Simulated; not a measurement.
# Band-structure calculation of F (part 2 of 2)

Continued. System: F (C2/m, 4 atoms in the cell). Method: DFT, PBE0, plane waves, PAW, no spin polarisation; cutoff 420 eV, 6×6×4 k-mesh, fixed occupations. The structure derives from a Materials Project entry. The geometry comes from this level: r2scan-rvv10.

Geometry of the input (Å; fractional positions):
```
2.5993  -1.4921  -0.0047
2.5993  1.4921  -0.0047
-2.0735  0.0000  6.7859
F  0.5055  0.5055  0.4027
F  0.0850  0.0850  0.0970
F  0.4945  0.4945  0.5973
F  0.9150  0.9150  0.9030
```

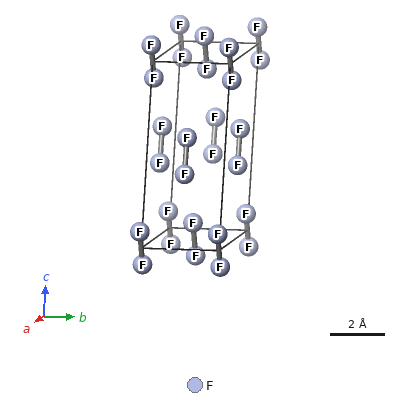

**Figure 1.** The input geometry (ball-and-stick view of the cell 2 times as large as that of the calculation, set on its symmetry axes, seen slightly off an axis).

**File bands.tsv**
```
# k_distance	band_0	band_1	band_2	band_3	band_4	band_5	band_6	band_7	band_8	band_9	band_10	band_11	band_12	band_13	band_14	band_15	band_16	band_17	band_18
# fermi_ev = -4.523203
# lock_threshold_ev = 1e-6
# [0, 0, 0] at k_distance = 0.000000
# [-0.3401663309, 0.3401663309, 0] at k_distance = 1.432445
# [-0.6598336691, -0.3401663309, 0] at k_distance = 2.907419
# [-0.5, -0.5, 0] at k_distance = 3.580480
# [-0.5, -0.5, 0.5] at k_distance = 4.043696
# [-0.6792524784, -0.3207475216, 0.5] at k_distance = 4.798530
# [-0.3207475216, 0.3207475216, 0.5] at k_distance = 6.196353
# [0, 0, 0.5] at k_distance = 7.547025
# [-0.5, 0, 0.5] at k_distance = 8.775035
# levels_relative_to = fermi_ev
# free_energy_ev = -3221.304744
# largest_residual_norms_ev = 3.009e-4 2.933e-4 2.762e-4 2.698e-4 5.288e-4 5.727e-4 1.138e-3 1.042e-3 1.957e-3 1.683e-3 1.442e-3 1.496e-3 1.616e-3 1.582e-3 7.759e-4 7.490e-4 1.428e-3 1.873e-3 1.982e-3
0.000000	-26.915565	-26.726693	-20.238746	-19.694664	-6.416567	-5.166615	-3.558914	-3.554047	-3.482756	-3.450903	-0.420925	-0.238076	-0.195728	-0.057214	6.673654	8.273525	13.139867	15.404557	16.963767
1.432445	-26.624597	-26.559042	-19.883816	-19.792265	-5.855809	-5.658165	-4.563098	-4.515036	-4.432624	-4.276526	-0.797465	-0.615765	-0.444833	-0.416528	7.541571	7.721184	18.720594	19.193824	20.318763
2.907419	-26.624597	-26.559042	-19.883816	-19.792265	-5.855809	-5.658165	-4.563098	-4.515036	-4.432624	-4.276526	-0.797465	-0.615765	-0.444833	-0.416528	7.541571	7.721184	18.720594	19.193824	20.318763
3.580480	-26.636842	-26.577008	-19.903670	-19.859764	-5.842974	-5.744810	-4.956236	-4.785317	-3.967089	-3.679631	-0.782276	-0.527677	-0.418346	0.000000	7.483970	7.649981	18.008520	18.728210	18.877757
4.043696	-26.636298	-26.577702	-19.894021	-19.868879	-5.925478	-5.920974	-4.682254	-4.674292	-3.849230	-3.813240	-0.777995	-0.716082	-0.216353	-0.187292	7.592429	7.608855	18.034409	18.320270	19.976146
4.798530	-26.623150	-26.564905	-19.847323	-19.819500	-5.789654	-5.768168	-4.651660	-4.505751	-4.296376	-4.210694	-0.885241	-0.671290	-0.540510	-0.301028	7.626510	7.666205	18.828201	18.974934	20.622708
6.196353	-26.623150	-26.564905	-19.847323	-19.819500	-5.789654	-5.768168	-4.651660	-4.505751	-4.296376	-4.210694	-0.885241	-0.671290	-0.540510	-0.301028	7.626510	7.666205	18.828201	18.974934	20.622708
7.547025	-26.851159	-26.795853	-19.985086	-19.953521	-5.843015	-5.814046	-3.523573	-3.504497	-3.483037	-3.471411	-0.361371	-0.332536	-0.136917	-0.114428	7.423919	7.455032	14.088455	14.115758	19.114434
8.775035	-26.672479	-26.574291	-19.955203	-19.716151	-5.975904	-5.454619	-5.044223	-4.746508	-3.873656	-3.640239	-1.040330	-0.647479	-0.485612	-0.178797	7.328282	7.935487	18.430251	18.514766	19.059122
```

**File rho_z.tsv**
```
# z_ang	rho[e/angstrom^3]
# format = dft-planar-average/11
# lattice	2.599345334	-1.492084344	-0.004700190
# lattice	2.599345334	1.492084344	-0.004700190
# lattice	-2.073487422	0.000000000	6.785893633
# sites	4
# site	9	1.793152141	0.000000000	2.727649623
# site	9	0.240536582	0.000000000	0.657719472
# site	9	1.332051106	0.000000000	4.048843630
# site	9	2.884666665	0.000000000	6.118773780
0.000000	2.925722e-1
0.147825	3.482559e-1
0.295650	5.208736e-1
0.443476	8.032272e-1
0.591301	1.106262e0
0.739126	1.187836e0
0.886951	9.536389e-1
1.034777	6.157796e-1
1.182602	3.471900e-1
1.330427	1.813826e-1
1.478252	9.628719e-2
1.626078	5.732372e-2
1.773903	4.655554e-2
1.921728	5.759055e-2
2.069553	9.698361e-2
2.217379	1.828806e-1
2.365204	3.499908e-1
2.513029	6.199764e-1
2.660854	9.587380e-1
2.808680	1.190438e0
2.956505	1.103370e0
3.104330	7.975750e-1
3.252155	5.159029e-1
3.399981	3.445573e-1
3.547806	2.894891e-1
3.695631	3.445573e-1
3.843456	5.159029e-1
3.991281	7.975750e-1
4.139107	1.103370e0
4.286932	1.190438e0
4.434757	9.587380e-1
4.582582	6.199764e-1
4.730408	3.499908e-1
4.878233	1.828806e-1
5.026058	9.698361e-2
5.173883	5.759055e-2
5.321709	4.655554e-2
5.469534	5.732372e-2
5.617359	9.628719e-2
5.765184	1.813826e-1
5.913010	3.471900e-1
6.060835	6.157796e-1
6.208660	9.536389e-1
6.356485	1.187836e0
6.504311	1.106262e0
6.652136	8.032272e-1
6.799961	5.208736e-1
6.947786	3.482559e-1
```

**File v_z.tsv**
```
# z_ang	v_es[eV]	v_tot[eV]
# format = dft-planar-average/11
# xc	pbe0
# density_cutoff_ev	1680
# datasets	F=:simpson_from_first_knot:soft:fock:shift=0
# lattice	2.599345334	-1.492084344	-0.004700190
# lattice	2.599345334	1.492084344	-0.004700190
# lattice	-2.073487422	0.000000000	6.785893633
# sites	4
# site	9	1.793152141	0.000000000	2.727649623
# site	9	0.240536582	0.000000000	0.657719472
# site	9	1.332051106	0.000000000	4.048843630
# site	9	2.884666665	0.000000000	6.118773780
0.000000	3.076046e0	-3.274344e0
0.147825	1.929357e0	-4.610494e0
0.295650	9.959531e-2	-6.911664e0
0.443476	-1.164581e0	-8.729097e0
0.591301	-1.640474e0	-9.600891e0
0.739126	-1.434577e0	-9.486413e0
0.886951	-7.565633e-1	-8.558674e0
1.034777	6.190939e-1	-6.614394e0
1.182602	2.518213e0	-3.915989e0
1.330427	4.569166e0	-9.136263e-1
1.478252	5.706167e0	1.077421e0
1.626078	5.886366e0	1.783950e0
1.773903	5.978613e0	2.052408e0
1.921728	5.881607e0	1.770831e0
2.069553	5.693072e0	1.046779e0
2.217379	4.534522e0	-9.639068e-1
2.365204	2.477888e0	-3.971464e0
2.513029	5.838253e-1	-6.663408e0
2.660854	-7.816528e-1	-8.590752e0
2.808680	-1.452256e0	-9.506123e0
2.956505	-1.656335e0	-9.612344e0
3.104330	-1.175182e0	-8.727174e0
3.252155	9.509157e-2	-6.891585e0
3.399981	1.928279e0	-4.575940e0
3.547806	3.080539e0	-3.231168e0
3.695631	1.928279e0	-4.575940e0
3.843456	9.509157e-2	-6.891585e0
3.991281	-1.175182e0	-8.727174e0
4.139107	-1.656335e0	-9.612344e0
4.286932	-1.452256e0	-9.506123e0
4.434757	-7.816528e-1	-8.590752e0
4.582582	5.838253e-1	-6.663408e0
4.730408	2.477888e0	-3.971464e0
4.878233	4.534522e0	-9.639068e-1
5.026058	5.693072e0	1.046779e0
5.173883	5.881607e0	1.770831e0
5.321709	5.978613e0	2.052408e0
5.469534	5.886366e0	1.783950e0
5.617359	5.706167e0	1.077421e0
5.765184	4.569166e0	-9.136263e-1
5.913010	2.518213e0	-3.915989e0
6.060835	6.190939e-1	-6.614394e0
6.208660	-7.565633e-1	-8.558674e0
6.356485	-1.434577e0	-9.486413e0
6.504311	-1.640474e0	-9.600891e0
6.652136	-1.164581e0	-8.729097e0
6.799961	9.959531e-2	-6.911664e0
6.947786	1.929357e0	-4.610494e0
```

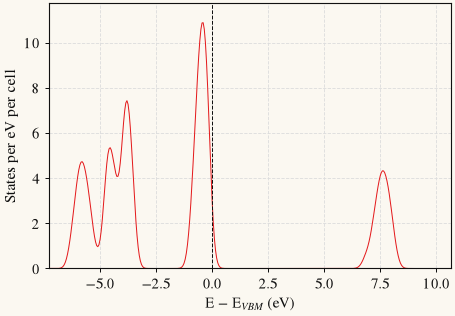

**Figure 2.** Density of states (the curve is built from the levels of the k mesh with Gaussians 0.4 eV wide, which also blur the band edges), with energies from the valence-band top. There is a gap of 6.67 eV on the k-point mesh. Small ripples come from the finite k-point mesh.

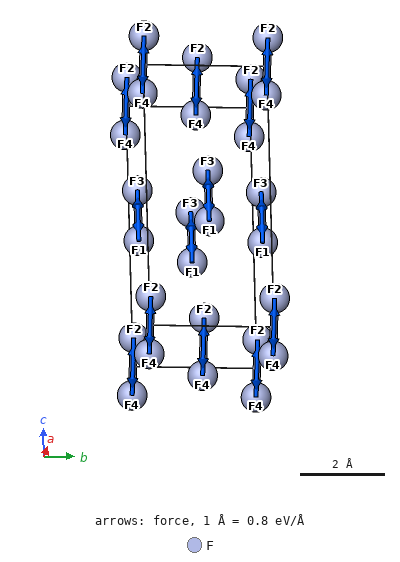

**Figure 3.** Forces on the atoms as blue arrows (ball-and-stick view of the cell 2 times as large as that of the calculation, set on its symmetry axes, seen at an oblique angle; atoms are numbered from 1 in the order of the input). The largest act on F2, F4 (0.99 eV/Å); F1, F3 (0.97 eV/Å). The geometry is not a stationary point of this energy.

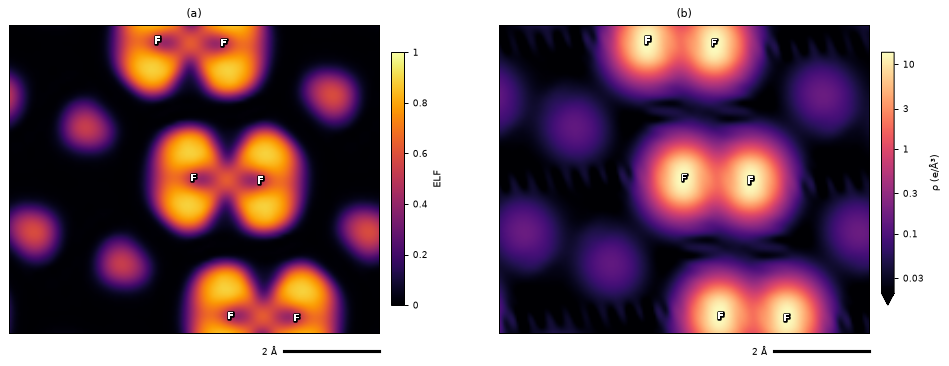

**Figure 4.** (a) ELF; (b) valence charge density (pseudo) on the (11̄0) plane of the conventional cell. The section cuts through F sites. F–F (1.40 Å): ρ is about 2 e/Å³ halfway; the ELF peaks at about 0.65 between the atoms. The density dies away to nearly zero in the voids. The plotted fields are those of the smooth pseudo-waves, so they aren't physical inside the PAW spheres.

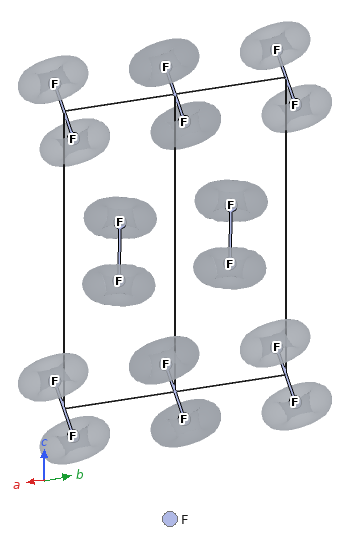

**Figure 5.** Isosurface of the electron localisation function at 0.8 (grey), seen along [110]. Only the valence region is drawn (cores and ρ < 0.01 e/Å³ removed). Sticks mark near contacts. The outline is the cell set on symmetry axes. Profiles from the grid: F–F (1.40 Å): the ELF peaks at about 0.65 between the atoms.

**Summary**

| quantity | value |
| --- | --- |
| outcome | converged |
| space group (tolerance 0.01 Å) | C2/m (12) |
| electrons treated | 28 |
| free energy | −3221.3047 eV |
| Fermi energy | −4.523 eV |
| gap on the k-point mesh | 6.67 eV |
| pressure | 0.08 GPa |
| largest force (length of the vector) | 0.990 eV/Å |
| hardware | 2 threads of Arm Neoverse V1, 24 GiB of memory available, shared host |
| wall time | 68 s (CPU time 2.2 min) |
| peak memory | 1.1 GiB |

**Notes**

Warnings of the run: the exchange loop's threshold is looser than advised for the stress; the SCF threshold is looser than advised for the printed stress.
